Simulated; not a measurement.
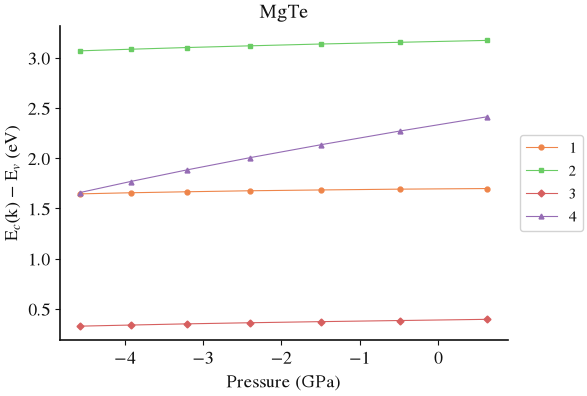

Lowest conduction level at each named k point, counted from the valence-band top at Γ. The curves are numbered.

System: rocksalt MgTe, space group Fm-3m (No. 225), 2 atoms in the primitive cell. The cell is scaled uniformly. LDA, built-in PAW, no spin polarisation, no spin-orbit coupling, 8×8×8 k mesh, 420 eV cutoff, Fermi-Dirac smearing of 0.05 eV.

Which curve belongs to which k point: K, L, X and Γ?

1 is K; 2 is L; 3 is X; 4 is Γ. X rises by 0.07 eV, K rises by 0.06 eV, Γ rises by 0.75 eV and L rises by 0.10 eV.

Which of these conduction levels is lowest, and does that change?

The lowest is the one at X, over the whole range, so among these points the gap stays indirect.

The PAW data sets were made with another functional. LDA, GGA and most meta-GGA functionals understate gaps. The usual form of MgTe is wurtzite or NiAs-type. Spin-orbit coupling is left out, which matters for Te.

Wall time of the runs with 2 atoms in the input: LDA band structure, 1.1 s on 2 threads of AMD EPYC 9R45 (Zen 5); LDA single point (6 runs), 1.1 to 1.5 s each on 2 threads of Intel Xeon Platinum 8375C (Ice Lake). Each time covers all that its run computed. The hosts were shared, and the program was a development build.
